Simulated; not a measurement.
# Geometry relaxation of Mo$_{6}$Si (part 1 of 2)

- system: Mo$_{6}$Si (slab, 7 atoms in the cell)
- method: DFT PBEsol, scalar-relativistic, plane waves, PAW, PAW set soft_1, no spin polarisation

The structure derives from an entry of the Crystallography Open Database. The input holds or restrains some coordinates.

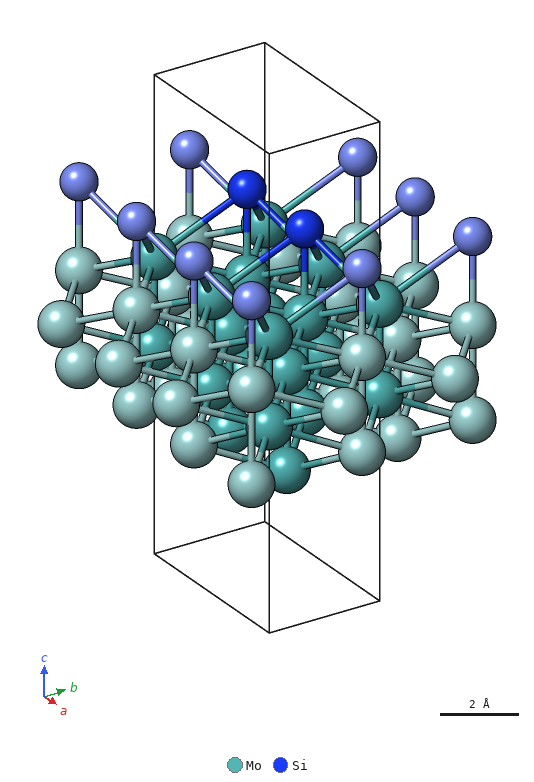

Figure 1. The starting structure (ball-and-stick view of the 2 × 1 repeat of the cell, with the vacuum cut short, seen slightly off an axis; neighbours outside the cell are drawn fainter). An atom can appear more than once, as a periodic image.

Key numbers

```tsv
quantity	value
outcome	converged under the restraints of the input
electrons treated	88
free energy	−29998.8817 eV
work function, top face	5.20 eV
work function, bottom face	3.88 eV
Fermi energy	3.242 eV
gap on the k-point mesh	none (metallic)
final volume	334.58 Å³
work function (upper face)	5.20 eV
largest force (length of the vector) at the end, held atoms and coordinates included	2.006 eV/Å
hardware	1 thread of Arm Neoverse V2, 24 GiB of memory available, shared host
wall time	38 s
peak memory	0.48 GiB
```

Notes

The program warns: the PAW datasets were made with another functional; the exchange-correlation potential is rough where the density is thin.

The input
```yaml
crystal:
  lattice:
    - [4.4256825775, 0.0, 0.0]
    - [-2.2128412888, 3.8327535412, 0.0]
    - [0.0, 0.0, 19.7247696238]
  atoms:
    - { symbol: Mo, position: [0.6666666667, 0.3333333333, 0.2027907081] }
    - { symbol: Mo, position: [0.3333333333, 0.6666666667, 0.2485904153] }
    - { symbol: Mo, position: [0.0, 0.0, 0.2943901225] }
    - { symbol: Mo, position: [0.6666666667, 0.3333333333, 0.3368101115] }
    - { symbol: Mo, position: [0.3333333333, 0.6666666667, 0.3772266203] }
    - { symbol: Mo, position: [0.0, 0.0, 0.4169767141] }
    - { symbol: Si, position: [0.3333333333, 0.6666666667, 0.4971608915] }
basis:
  ecutwfc: 420
kpoints:
  mp_grid: { grid: [6, 6, 1] }
hamiltonian:
  xc: pbesol
  pseudopotentials: { kind: paw, paw: { folder: soft_1 } }
scf:
  occupations: { method: gaussian, width: 0.1 }
output:
  forces: true
  eigenvalues: true
  write_density: true
  write_potential: true
  elf: true
  volumetric_format: npy
relax:
  adjacent_minimum: "off"
  f_tol: 0.025
  max_steps: 16
  constraints: [{ sites: [0, 1, 2, 3, 4, 5] }, { sites: [6], fix: xy }]
efield:
  axis: 3
  dipole_correction: true
  ramp_width: 0.04
```

Launched with:
```bash
dft run input.yaml --threads 1 --pin off --max-ram 3072MiB --backend cpu --events-out ev --progress --plain --runs-dir out
```

What the program printed
```
Warning: [file] the record states the generating functional pbe (its physics header spells it `PBE`), which answers neither for hamiltonian.xc's functional nor for the pbesol family's — results may be inconsistent (PPs are generated against a specific XC)
Warning: [file] the record states the generating functional pbe (its physics header spells it `PBE`), which answers neither for hamiltonian.xc's functional nor for the pbesol family's — results may be inconsistent (PPs are generated against a specific XC)
Engine: dft, aarch64-unknown-linux-gnu
Pseudopotentials: kind: paw
Pseudopotential: Mo, paw, valence charge 14, recommended cutoff 420 eV (normal), [file]
Pseudopotential: Si, paw, valence charge 4, recommended cutoff 420 eV (normal), [file]
Functional definition: PBEsol
  exchange = pbesol_x
  correlation = pbesol_c
Crystal: 7 atoms, lattice volume = 334.582 Å³
Basis set: ecut = 420 eV, 6635 PW (Γ), exchange–correlation on 60×60×270 points (8 copies of the dense FFT grid, shifted against one another)
Bands: 53, of which v1, the nominal top of the filled ones, is band 44 counted from 1 (43 counted from 0)
Symmetry: 6 space group operations
Space group: P3m1 (ITA 156), of the structure as read, at distance tolerance 6.9e-5 Å
k-points: 7 of 36 (time reversal used)
Non-local potential: Mo, projectors of the file, l = 0: 3, l = 1: 2, l = 2: 2, l = 3: 1
Non-local potential: Si, projectors of the file, l = 0: 2, l = 1: 2, l = 2: 1
PAW form: soft (Blöchl's): semilocal exchange-correlation on the pseudo side does not see the compensation charge
PAW frozen core: Mo, regenerated for the run's functional, and the local potential with it (the file was generated under x = pbe(κ = 0.804, μ = 0.2195149727645171), c = pbe(β = 0.06672455060314922))
PAW frozen core: Si, regenerated for the run's functional, and the local potential with it (the file was generated under x = pbe(κ = 0.804, μ = 0.2195149727645171), c = pbe(β = 0.06672455060314922))
PAW one-centre angular grid: Mo, 590 points (default); XC on 64 Gauss nodes
PAW one-centre angular grid: Si, 110 points (default); XC on 64 Gauss nodes
Initial density: superposition of atomic densities (neutral atoms: chi_scale 0, normalization atom)
Initial wavefunctions: pseudopotential atomic-orbital guess
Functional: x = pbesol(κ = 0.804, μ = 0.12345679012345678), c = pbesol(β = 0.046)
SCF iter   1: F=—  HF=-30005.225427 eV  |F-HF|=—  |Δ(HF+E_count)|=         —  Δρ=5.96e-2  dr2=4.53e1  ethr=3.10e-3  p=0.000 e·Å  D=1.57e-6 V/Å  ΔV_dip=-0.00 eV  dr2_dipole=2.82e0  V_vac-E_F(+/−)=6.31/6.31 eV  ⟨swp⟩=9.3  Hψ=1840  notcnv=0
efield: sawtooth ramp at fractional position 0.8300 (placed from the atoms, in the widest stretch of the axis that holds none; the zero of the levels goes with the place), width 0.0400; the density the first Hamiltonian is built on has a dipole p = 0.000 e·Å; the dipole correction subtracts the counter field D = 1.57e-6 V/Å, which shifts the + side's vacuum level by -0.00 eV against the − side's; the planar-averaged density in the ramp window peaks in size at 2.3e-6 e/Å³
preconditioner: auto → LDOS  [metal: Δε(μ)=0.019 eV  Ē_g=4.438 eV  σ=0.100 eV  W_gap=0.10  n_scr=66 (ndim 8)  ℏωp=12.8 eV  f_vac=0.543  D(μ)=8.70/eV (n_scr^D=66)  β→1.0]
SCF iter   2: F=—  HF=-30002.666007 eV  |F-HF|=—  |Δ(HF+E_count)|=    2.56e0  Δρ=5.05e-2  dr2=4.71e1  ethr=3.10e-3  p=-0.361 e·Å  D=-1.95e-1 V/Å  ΔV_dip=3.85 eV  dr2_dipole=1.41e1  V_vac-E_F(+/−)=5.72/1.88 eV  ⟨swp⟩=5.9  Hψ=1028  notcnv=0  defer=12
SCF iter   3: F=—  HF=-29999.004764 eV  |F-HF|=—  |Δ(HF+E_count)|=    3.66e0  Δρ=1.25e-2  dr2=1.39e0  ethr=3.10e-3  p=-0.094 e·Å  D=-5.08e-2 V/Å  ΔV_dip=1.00 eV  dr2_dipole=1.30e-1  V_vac-E_F(+/−)=5.37/4.37 eV  ⟨swp⟩=4.4  Hψ=891  notcnv=0  defer=16
SCF iter   4: F=—  HF=-29998.893436 eV  |F-HF|=—  |Δ(HF+E_count)|=   1.11e-1  Δρ=3.91e-3  dr2=1.08e-1  ethr=1.58e-3  p=-0.117 e·Å  D=-6.31e-2 V/Å  ΔV_dip=1.24 eV  dr2_dipole=1.08e-3  V_vac-E_F(+/−)=5.35/4.11 eV  ⟨swp⟩=2.3  Hψ=504  notcnv=0  defer=17
SCF iter   5: F=—  HF=-29998.879084 eV  |F-HF|=—  |Δ(HF+E_count)|=   1.44e-2  Δρ=1.47e-3  dr2=2.69e-2  ethr=1.23e-4  p=-0.120 e·Å  D=-6.48e-2 V/Å  ΔV_dip=1.28 eV  dr2_dipole=2.13e-3  V_vac-E_F(+/−)=5.26/3.98 eV  ⟨swp⟩=2.9  Hψ=728  notcnv=0  defer=17
SCF iter   6: F=—  HF=-29998.878663 eV  |F-HF|=—  |Δ(HF+E_count)|=   4.20e-4  Δρ=8.18e-4  dr2=6.06e-3  ethr=3.06e-5  p=-0.119 e·Å  D=-6.42e-2 V/Å  ΔV_dip=1.27 eV  dr2_dipole=5.63e-4  V_vac-E_F(+/−)=5.22/3.95 eV  ⟨swp⟩=2.1  Hψ=503  notcnv=0  defer=17
SCF iter   7: F=—  HF=-29998.878632 eV  |F-HF|=—  |Δ(HF+E_count)|=   3.19e-5  Δρ=2.32e-4  dr2=4.21e-4  ethr=6.89e-6  p=-0.119 e·Å  D=-6.43e-2 V/Å  ΔV_dip=1.27 eV  dr2_dipole=4.31e-5  V_vac-E_F(+/−)=5.20/3.93 eV  ⟨swp⟩=2.3  Hψ=529  notcnv=0  defer=17
SCF iter   8: F=—  HF=-29998.878693 eV  |F-HF|=—  |Δ(HF+E_count)|=   6.11e-5  Δρ=1.03e-4  dr2=1.68e-4  ethr=4.79e-7  p=-0.120 e·Å  D=-6.51e-2 V/Å  ΔV_dip=1.28 eV  dr2_dipole=2.13e-5  V_vac-E_F(+/−)=5.19/3.91 eV  ⟨swp⟩=2.7  Hψ=626  notcnv=0  defer=17
SCF iter   9: F=-29998.878688 eV  HF=-29998.878691 eV  |F-HF|=3.31e-6  |Δ(HF+E_count)|=   1.55e-6  Δρ=3.83e-5  dr2=1.43e-5  ethr=1.78e-8  p=-0.122 e·Å  D=-6.58e-2 V/Å  ΔV_dip=1.30 eV  dr2_dipole=9.20e-7  V_vac-E_F(+/−)=5.19/3.89 eV  ⟨swp⟩=24.6  Hψ=4248  notcnv=0
SCF 1 converged in 9 iterations: F = -29998.878688 eV  dr2 = 1.43e-5
  greatest PAW one-centre occupation: 0.999 electrons in one spin orbital (limit 2), on the Mo atom at site 4 (counted from 0), in its partial waves of l = 0
relax step   1: F+E_penalty+E_count = -29998.87868781 eV  Δ(F+E_penalty+E_count) = +0.000e0 eV  max|allowed force component| = 2.636e-1 eV/Å  Δτ_max = 0.0000 Å  (9 SCF iters, dr2 threshold 1.56e-5 eV, accepted)
Initial density: handed on by an earlier stage of this run
Initial wavefunctions: those handed on with the density
iter 1 solved again at ethr=7.18e-6 eV; its pass at ethr=3.10e-3 eV (dr2=6.32e-3 eV) is discarded
SCF iter   1: F=—  HF=-29998.881909 eV  |F-HF|=—  |Δ(HF+E_count)|=         —  Δρ=6.50e-4  dr2=6.63e-3  ethr=7.18e-6  p=-0.122 e·Å  D=-6.58e-2 V/Å  ΔV_dip=1.30 eV  dr2_dipole=1.46e-3  V_vac-E_F(+/−)=5.20/3.90 eV  ⟨swp⟩=2.0  Hψ=999  notcnv=0  defer=7
efield: sawtooth ramp at fractional position 0.8300 (handed on by an earlier solve), width 0.0400; the density the first Hamiltonian is built on has a dipole p = -0.122 e·Å; the dipole correction subtracts the counter field D = -6.58e-2 V/Å, which shifts the + side's vacuum level by +1.30 eV against the − side's; the planar-averaged density in the ramp window peaks in size at 5.2e-6 e/Å³
preconditioner: auto → LDOS  [metal: Δε(μ)=0.064 eV  Ē_g=3.845 eV  σ=0.100 eV  W_gap=0.33  n_scr=66 (ndim 8)  ℏωp=12.8 eV  f_vac=0.551  D(μ)=11.41/eV (n_scr^D=80)  β→1.0]
SCF iter   2: F=—  HF=-29998.881429 eV  |F-HF|=—  |Δ(HF+E_count)|=   4.79e-4  Δρ=3.30e-4  dr2=1.16e-3  ethr=7.18e-6  p=-0.122 e·Å  D=-6.59e-2 V/Å  ΔV_dip=1.30 eV  dr2_dipole=4.41e-4  V_vac-E_F(+/−)=5.19/3.89 eV  ⟨swp⟩=2.0  Hψ=500  notcnv=0  defer=7
SCF iter   3: F=—  HF=-29998.881838 eV  |F-HF|=—  |Δ(HF+E_count)|=   4.09e-4  Δρ=2.50e-4  dr2=6.11e-4  ethr=1.32e-6  p=-0.123 e·Å  D=-6.64e-2 V/Å  ΔV_dip=1.31 eV  dr2_dipole=5.18e-5  V_vac-E_F(+/−)=5.20/3.89 eV  ⟨swp⟩=3.0  Hψ=702  notcnv=0  defer=7
SCF iter   4: F=—  HF=-29998.881721 eV  |F-HF|=—  |Δ(HF+E_count)|=   1.17e-4  Δρ=4.43e-5  dr2=4.01e-5  ethr=6.94e-7  p=-0.123 e·Å  D=-6.64e-2 V/Å  ΔV_dip=1.31 eV  dr2_dipole=1.56e-5  V_vac-E_F(+/−)=5.19/3.88 eV  ⟨swp⟩=2.4  Hψ=560  notcnv=0  defer=7
SCF iter   5: F=-29998.881715 eV  HF=-29998.881718 eV  |F-HF|=3.15e-6  |Δ(HF+E_count)|=   3.45e-6  Δρ=2.02e-5  dr2=3.35e-6  ethr=4.94e-9  p=-0.123 e·Å  D=-6.65e-2 V/Å  ΔV_dip=1.31 eV  dr2_dipole=1.02e-6  V_vac-E_F(+/−)=5.19/3.88 eV  ⟨swp⟩=18.6  Hψ=3850  notcnv=0
SCF 2 converged in 5 iterations: F = -29998.881715 eV  dr2 = 3.35e-6
relax step   2: F+E_penalty+E_count = -29998.88171451 eV  Δ(F+E_penalty+E_count) = -3.027e-3 eV  max|allowed force component| = 1.757e-2 eV/Å  Δτ_max = 0.0241 Å  (5 SCF iters, dr2 threshold 4.34e-6 eV, accepted)
iter 1 solved again at ethr=3.72e-9 eV; its pass at ethr=3.10e-3 eV (dr2=3.27e-6 eV) is discarded
SCF iter   1: F=—  HF=-29998.881741 eV  |F-HF|=—  |Δ(HF+E_count)|=         —  Δρ=2.01e-5  dr2=3.28e-6  ethr=3.72e-9  p=-0.123 e·Å  D=-6.65e-2 V/Å  ΔV_dip=1.31 eV  dr2_dipole=9.66e-7  V_vac-E_F(+/−)=5.19/3.88 eV  ⟨swp⟩=1.0  Hψ=910  notcnv=0
efield: sawtooth ramp at fractional position 0.8300 (handed on by an earlier solve), width 0.0400; the density the first Hamiltonian is built on has a dipole p = -0.123 e·Å; the dipole correction subtracts the counter field D = -6.65e-2 V/Å, which shifts the + side's vacuum level by +1.31 eV against the − side's; the planar-averaged density in the ramp window peaks in size at 4.8e-6 e/Å³
preconditioner: auto → LDOS  [metal: Δε(μ)=0.062 eV  Ē_g=3.843 eV  σ=0.100 eV  W_gap=0.31  n_scr=66 (ndim 8)  ℏωp=12.8 eV  f_vac=0.551  D(μ)=11.41/eV (n_scr^D=80)  β→1.0]
SCF iter   2: F=—  HF=-29998.881718 eV  |F-HF|=—  |Δ(HF+E_count)|=   2.33e-5  Δρ=1.14e-5  dr2=1.74e-6  ethr=3.72e-9  p=-0.123 e·Å  D=-6.65e-2 V/Å  ΔV_dip=1.31 eV  dr2_dipole=5.57e-7  V_vac-E_F(+/−)=5.19/3.88 eV  ⟨swp⟩=2.1  Hψ=532  notcnv=0
SCF iter   3: F=—  HF=-29998.881718 eV  |F-HF|=—  |Δ(HF+E_count)|=   4.05e-8  Δρ=6.16e-6  dr2=4.67e-7  ethr=1.97e-9  p=-0.123 e·Å  D=-6.65e-2 V/Å  ΔV_dip=1.31 eV  dr2_dipole=1.58e-7  V_vac-E_F(+/−)=5.19/3.88 eV  ⟨swp⟩=2.0  Hψ=579  notcnv=0
SCF iter   4: F=-29998.881718 eV  HF=-29998.881718 eV  |F-HF|=1.05e-7  |Δ(HF+E_count)|=   6.44e-9  Δρ=2.41e-6  dr2=8.29e-8  ethr=1.14e-10  p=-0.123 e·Å  D=-6.66e-2 V/Å  ΔV_dip=1.31 eV  dr2_dipole=4.75e-8  V_vac-E_F(+/−)=5.19/3.88 eV  ⟨swp⟩=10.3  Hψ=3042  notcnv=0
SCF 3 converged in 4 iterations: F = -29998.881718 eV  dr2 = 8.29e-8
relax step   3: F+E_penalty+E_count = -29998.88171780 eV  Δ(F+E_penalty+E_count) = -3.295e-6 eV  max|allowed force component| = 1.730e-2 eV/Å  Δτ_max = 0.0000 Å  (4 SCF iters, accepted)
```

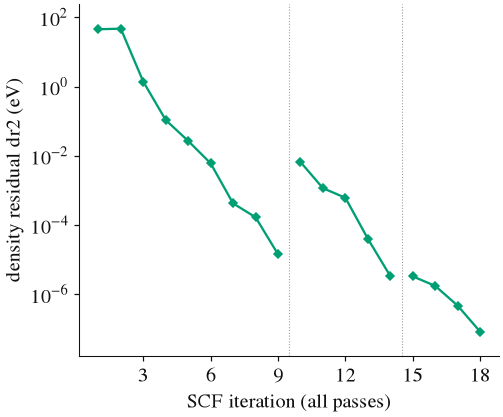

Figure 2. Convergence of the self-consistent field: density residual dr2 against the SCF iteration. The dotted lines part the SCF passes of the relaxation: geometry steps, rejected trials and re-solves on a re-selected basis. The passes take 9, 5 and 4 iterations.

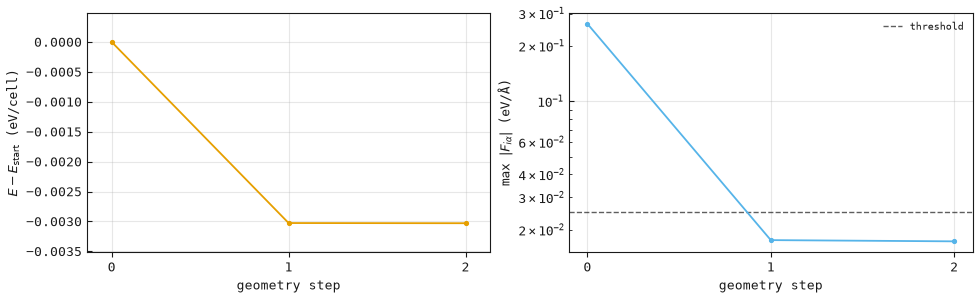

Figure 3. Progress of the restrained relaxation, step by step (the first geometry is step 0 here and step 1 in the log).

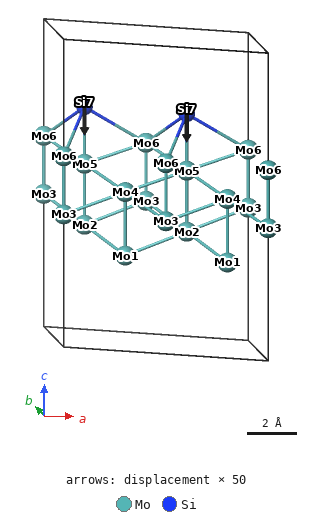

Figure 4. The starting structure with the displacements as black arrows, magnified 50 times (ball-and-stick view of the 2 × 1 repeat of the cell, with the vacuum cut short, seen slightly off an axis). After 2 geometry steps the energy has fallen by 3.0 meV per cell of the calculation. Largest force component left free by the constraints: 0.26 eV/Å at the start, 0.017 eV/Å at the end. Si7 moves most: 0.024 Å. Mo stays in place. The cell doesn't change. Among the contacts that change: Mo5–Si7 2.366 → 2.342 Å, Mo6–Si7 3.005 → 2.992 Å. (Atoms are counted from 1 in the order of the input.)
